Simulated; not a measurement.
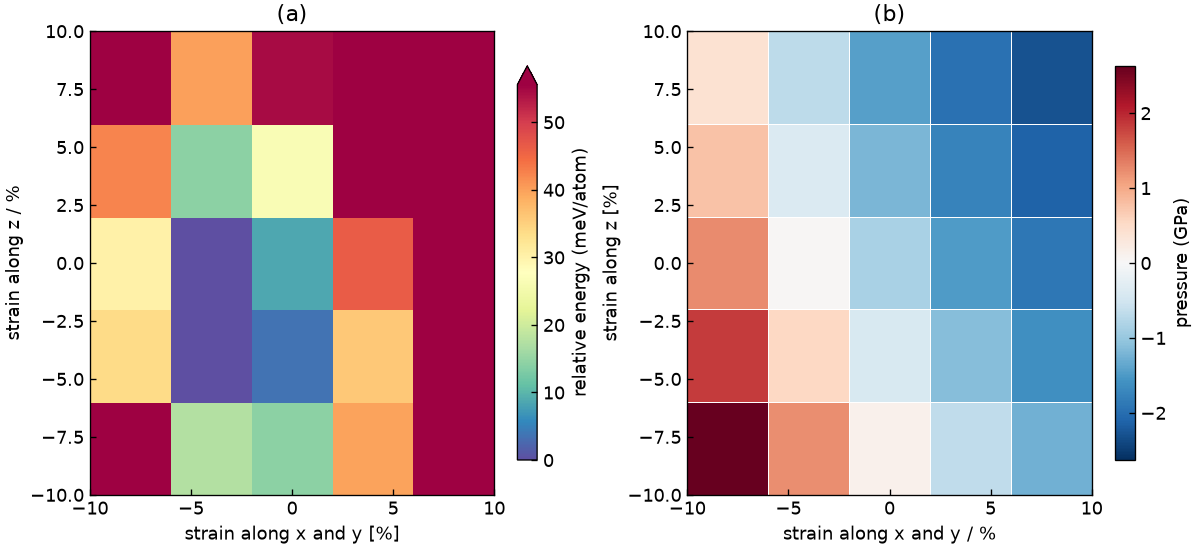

Sr (P6_3/mmc, No. 194; 2 atoms in the cell). The cell is strained homogeneously, by one strain along x and y and another along z, with fractional coordinates fixed (x along [1 0 0], z along [0 0 1] of the conventional cell). First axis: strain along x and y. Second axis: strain along z. The grid has 5 × 5 points. Points are written as (first, second). All energies are given in meV/atom relative to the lowest grid point. The reference cell is the one listed in the database, not relaxed at this level. These are results of an electronic-structure code, DFT PBEsol, scalar-relativistic, plane waves, PAW, not measurements. Settings: cutoff 420 eV, k-mesh 12×12×8 in the order of the run's cell vectors, gaussian smearing 0.15 eV, no spin polarisation.

Panel (a) is the energy and panel (b) the computed pressure on the same grid.

Drawn: one coloured cell a grid point, one colour for all values above the top of the scale.

Q: How does the pressure vary over the map, and what is it at the lowest grid point?

A: It runs from −2.29 GPa at (8 %, 8 %) to 2.63 GPa at (−8 %, −8 %). At the lowest grid point, (−4 %, −4 %), it is 0.55 GPa.

```
strain along z ↓, strain along x and y →    −8     −4      0      4      8
                                       8  0.41  −0.69  −1.45  −1.97  −2.29
                                       4  0.77  −0.38  −1.20  −1.76  −2.13
                                       0  1.24   0.03  −0.86  −1.48  −1.91
                                      −4  1.83   0.55  −0.42  −1.12  −1.62
                                      −8  2.63   1.23   0.14  −0.67  −1.25
```
